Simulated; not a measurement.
System: SiNi₃, space group Pm-3m (No. 221).

The given structure:
```
CELL_PARAMETERS angstrom
3.50626 0.00000 0.00000
0.00000 3.50626 0.00000
0.00000 0.00000 3.50626
ATOMIC_POSITIONS crystal
Si 0.00000 0.00000 0.00000
Ni 0.00000 0.50000 0.50000
Ni 0.50000 0.00000 0.50000
Ni 0.50000 0.50000 0.00000
```

Computed with an electronic-structure code: energy, stress and cell of a relaxed crystal along a series of strains, atoms and what the cell freedom names relaxed within the symmetry; stress is positive in compression; plane waves with PAW datasets, Γ-centred k mesh; energies extrapolated to zero smearing. Level: PBE, no spin polarisation.

wave cutoff 420 eV; k mesh 14×14×14; occupations Gaussian; smearing width 0.1 eV; strain kind stretch along c with a and b held; cell freedom cell held, only c stretched.

Predict the energy change, stress zz and c/a against strain. The strain takes the values −4.5, −3.0, −1.5, 0.0, 1.5, 3.0, 4.5 %.

The energy rises on both sides of the starting structure, which is therefore a minimum along this path. The energy change is 23.12 meV/atom at strain −4.5 % and 19.89 meV/atom at 4.5 %; the lowest computed point is at strain 0.0 % (0.00 meV/atom). The stress zz falls from 16.01 GPa at strain −4.5 % to −12.74 GPa at 4.5 %, and changes sign near 0.0 %. The c/a rises from 0.955 at strain −4.5 % to 1.045 at 4.5 %.

| strain (%) | energy change (meV/atom) | stress zz (GPa) | c/a |
| --- | --- | --- | --- |
| −4.5 | 23.12 | 16.01 | 0.955 |
| −3.0 | 9.99 | 10.28 | 0.970 |
| −1.5 | 2.42 | 4.95 | 0.985 |
| 0.0 | 0.00 | 0.01 | 1.000 |
| 1.5 | 2.32 | −4.57 | 1.015 |
| 3.0 | 9.06 | −8.82 | 1.030 |
| 4.5 | 19.89 | −12.74 | 1.045 |

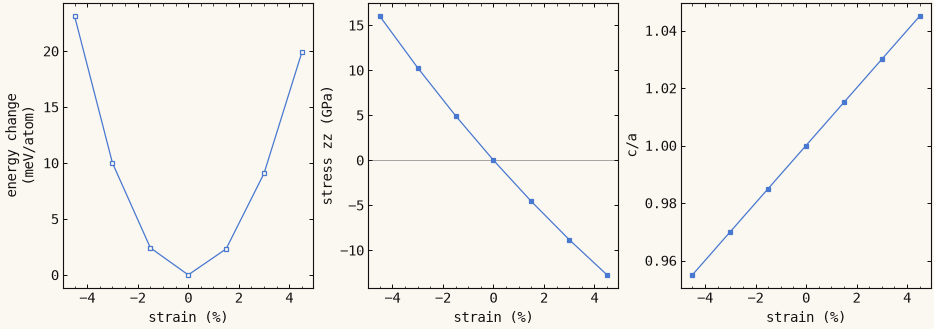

Keep in mind: no spin polarisation, a magnetic state may lie lower.

Cost: 7 timed runs behind this (PBE single point; inputs of 4 atoms) took 7.1 to 11 s of wall time each (median 9.2 s), on one thread of Arm Neoverse V2 or Intel Xeon 6975P-C (Granite Rapids). Launch command: `dft run input.yaml --threads 1 --pin off --max-ram 2560MiB --backend cpu --events-out ev --progress --plain --runs-dir out`. The hosts were shared, and the program was a development build.
